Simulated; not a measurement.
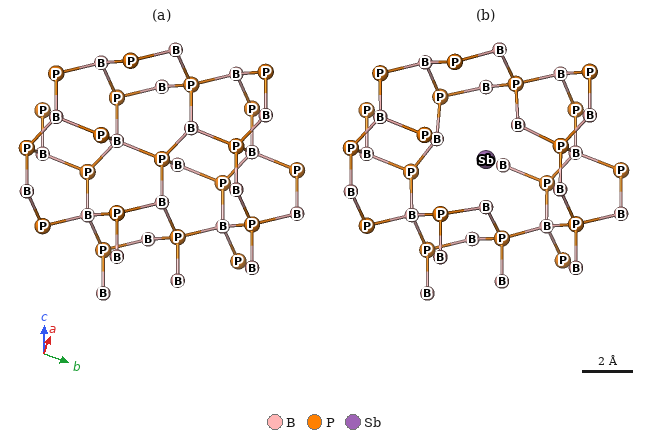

Left: perfect BP. Right: the same region with one point defect, after relaxing the atoms in a supercell of 36 sites. A ball-and-stick model of the atoms within 6.0 Å of one point, in a slice 5.0 Å thick across the line of sight, seen from a free direction.

The calculation used DFT PBE, scalar-relativistic, plane waves, PAW. Set-up: plane-wave cutoff 420 eV; k-point mesh 2 × 2 × 2; occupations gaussian; smearing width 0.01 eV; mesh shifted by (0.5, 0.5, 0.5); collinear spin. The cell is small and the k-mesh coarse, so the numbers are rough. A uniform background neutralises the charged cell. The axes drawn are those of the host's conventional cell.

> What kind of defect was made?

A phosphorus atom is replaced by antimony.

The charge state of the cell is −1.

> How does the lattice respond?

In the host the P atom has 4 B at 1.96 to 1.99 Å; the Sb atom ends with 4 B at 2.16 to 2.18 Å. Of the host's atoms, a boron atom moves furthest from its site, by 0.22 Å.

Wall-clock times with 36 atoms in the input, where recorded: PBE single point, 3.5 s on 4 threads of Arm Neoverse V1; PBE relaxation, 35 s on 4 threads of Intel Xeon 6975P-C (Granite Rapids). The times give a sense of scale, and aren't a controlled comparison. The machines were shared, and the program was a development build.
